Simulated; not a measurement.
## MnCuO$_{2}$: single-point calculation (part 1 of 2)

The run: single-point calculation of MnCuO$_{2}$ (C2/m, 4 atoms in the cell). Method and program: DFT, LDA, PAW with the program's default frozen-core files, scalar-relativistic, spin-polarised.

The structure derives from an entry of the Crystallography Open Database. Its volume is 0.95 times that of the source entry. It belongs to a series of runs on one base structure; here: volume scaled by 0.95, PAW files. Figures and captions count atoms from 1; the log counts them from 0 in places.

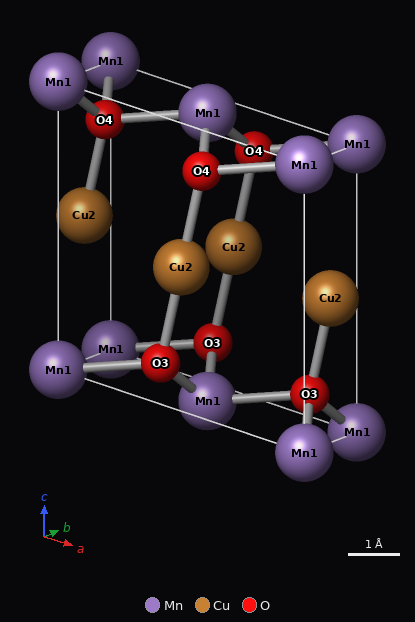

The input geometry (ball-and-stick view of the cell 2 times as large as that of the calculation, set on its symmetry axes, seen slightly off an axis; atoms are numbered from 1 in the order of the input).

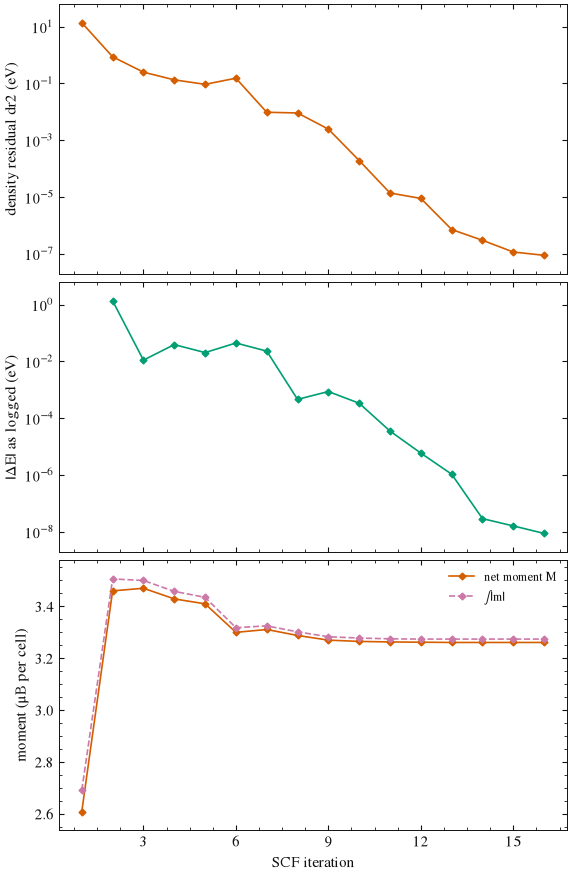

Convergence of the self-consistent field: density residual dr2, size of the energy change and magnetic moment against the SCF iteration. The residual falls almost steadily, with no more than small rises. The net moment goes from 2.6 to 3.3 μB per cell.

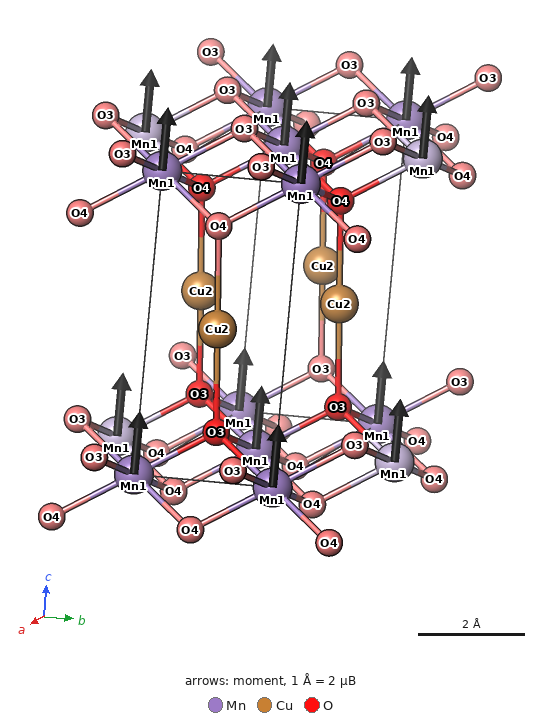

Magnetic moments of the sites as black arrows (ball-and-stick view of the cell 2 times as large as that of the calculation, set on its symmetry axes, seen slightly off an axis; neighbours outside the cell are drawn fainter; atoms are numbered from 1 in the order of the input); small moments hardly show. The run is collinear, so the axis drawn is arbitrary. Site moments: Mn1 (2.44 μB); O3, O4 (0.07 μB). They are counted near the atoms and needn't add up to the moment of the cell.

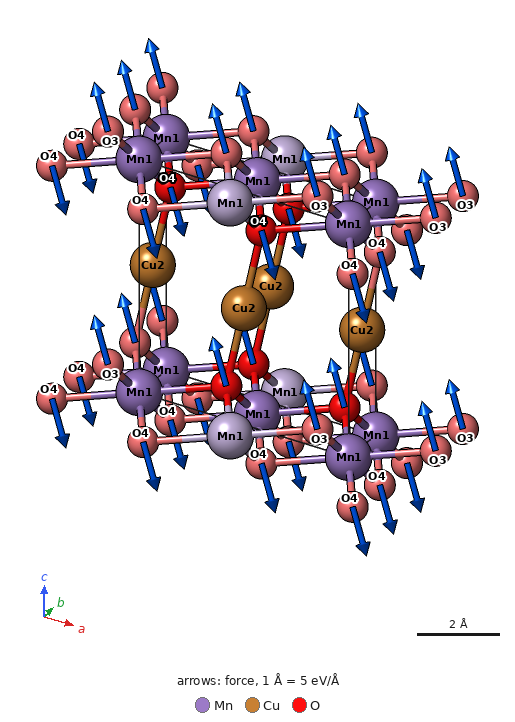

Forces on the atoms as blue arrows (ball-and-stick view of the cell 2 times as large as that of the calculation, set on its symmetry axes, seen slightly off an axis; neighbours outside the cell are drawn fainter; atoms are numbered from 1 in the order of the input). The largest act on O3, O4 (6.40 eV/Å). The geometry is not a stationary point of this energy.

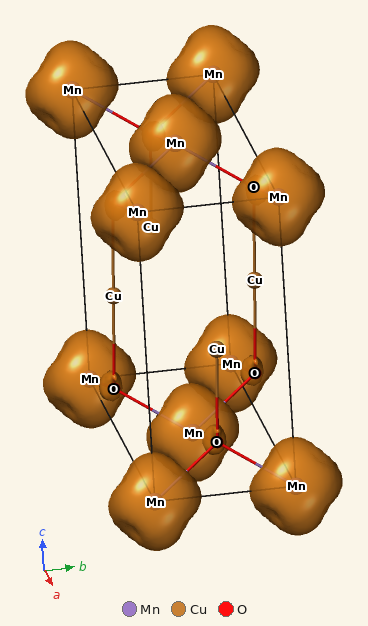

Isosurfaces of the spin density at +0.15 (orange) and −0.15 e/Å³ (purple), seen at an oblique angle. Sticks mark near contacts. The outline is the cell set on symmetry axes. The cell of the calculation (4 atoms) carries 3.3 μB net. Only one sign reaches the isovalue. The plotted fields are those of the smooth pseudo-waves, so they aren't physical inside the PAW spheres.

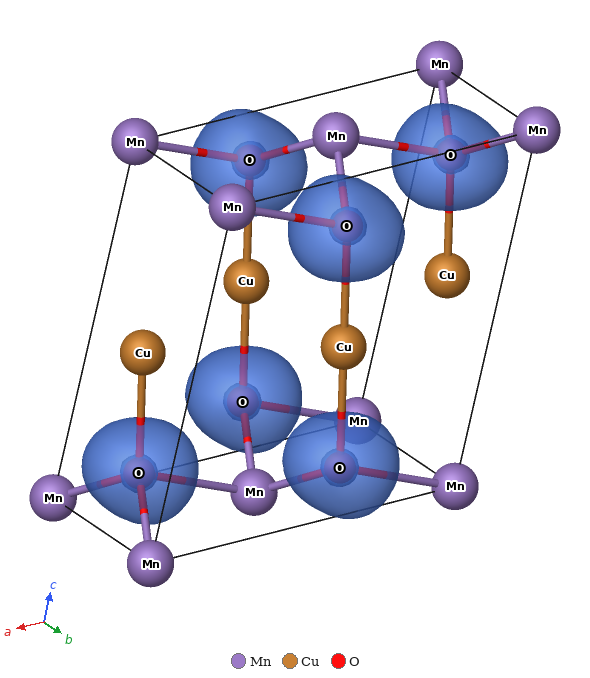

Isosurface of the electron localisation function at 0.6 (blue), seen at an oblique angle. Only the valence region is drawn (cores and ρ < 0.01 e/Å³ removed). Sticks mark near contacts. The outline is the cell set on symmetry axes. Along the contacts the grid gives the following. Mn–O (1.76 Å): the ELF is about 0.25 at the midpoint (a polar contact without a shared pair, in a metal). Cu–O (2.00 Å): the ELF is about 0.20 at the midpoint (no shared pair; the contact is polar).

These pictures come from the run below.

Input
```yaml
crystal:
  lattice:
    - [2.7181265379, -1.4175545995, 0.0]
    - [2.7181265379, 1.4175545995, 0.0]
    - [-1.4615018149, 0.0, 5.6107918821]
  atoms:
    - { symbol: Mn, position: [0.0, 0.0, 0.0], spin: 4.0 }
    - { symbol: Cu, position: [0.5, 0.5, 0.5] }
    - { symbol: O, position: [0.416, 0.416, 0.143] }
    - { symbol: O, position: [0.584, 0.584, 0.857] }
magnetization:
  spin_polarized: true
kpoints:
  mp_grid: { grid: [11, 11, 5] }
scf:
  occupations: { method: fermi_dirac, width: 0.05 }
  lower_state_search: "off"
hamiltonian:
  xc: lda
  pseudopotentials: { kind: paw }
output:
  forces: true
  stress: true
  eigenvalues: true
  populations: true
  write_density: true
  write_potential: true
  elf: true
  volumetric_format: npy
```

Launch command:
```bash
dft run input.yaml --threads 2 --pin off --max-ram 6144MiB --backend cpu --events-out ev --progress --plain --runs-dir out
```

Output
```
Engine: dft, aarch64-unknown-linux-gnu
Pseudopotentials: kind: paw
Pseudopotential: Mn, paw, valence charge 15, recommended cutoff 420 eV (normal), Mn.paw
Pseudopotential: Cu, paw, valence charge 19, recommended cutoff 420 eV (normal), Cu.paw
Pseudopotential: O, paw, valence charge 6, recommended cutoff 420 eV (normal), O.paw
Functional definition: SPW92
  exchange = slater_x
  correlation = pw_c
Crystal: 4 atoms, lattice volume = 43.238 Å³
Basis set: ecut = 420 eV, 835 PW (Γ)
Bands: 30, of which v1, the nominal top of the filled ones, is band 23 counted from 1 (22 counted from 0)
Symmetry: 4 space group operations
Space group: C2/m (ITA 12), of the structure as read, at distance tolerance 3.5e-5 Å
Magnetic group: BNS 12.58 (UNI 65), of the structure as read, at distance tolerance 3.5e-5 Å
k-points: 168 of 605
Non-local potential: Mn, projectors of the file, l = 0: 3, l = 1: 2, l = 2: 3, l = 3: 1
Non-local potential: Cu, projectors of the file, l = 0: 3, l = 1: 2, l = 2: 3, l = 3: 1
Non-local potential: O, projectors of the file, l = 0: 2, l = 1: 2, l = 2: 1
PAW form: soft (Blöchl's): semilocal exchange-correlation on the pseudo side does not see the compensation charge
PAW frozen core: Mn, regenerated for the run's functional, and the local potential with it (the file was generated under x = pbe(κ = 0.804, μ = 0.2195149727645171), c = pbe(β = 0.06672455060314922))
PAW frozen core: Cu, regenerated for the run's functional, and the local potential with it (the file was generated under x = pbe(κ = 0.804, μ = 0.2195149727645171), c = pbe(β = 0.06672455060314922))
PAW frozen core: O, regenerated for the run's functional, and the local potential with it (the file was generated under x = pbe(κ = 0.804, μ = 0.2195149727645171), c = pbe(β = 0.06672455060314922))
PAW one-centre angular grid: Mn, 590 points (default); XC on 64 Gauss nodes
PAW one-centre angular grid: Cu, 590 points (default); XC on 64 Gauss nodes
PAW one-centre angular grid: O, 110 points (default); XC on 64 Gauss nodes
Initial density: superposition of atomic densities (chi_scale 0.1, normalization cell, long waves kept (reshape's long-wave potential 0.37 eV rms))
Starting moments: Σ|m| = 4 μB on 1 of 4 sites
Initial wavefunctions: pseudopotential atomic-orbital guess
Functional: x = slater, c = lda
```

The run behind this (4 atoms in its input) needed 19 s on 2 threads of Arm Neoverse V2, with a peak memory of 0.55 GiB. The host was shared with other jobs. The program was a development build.
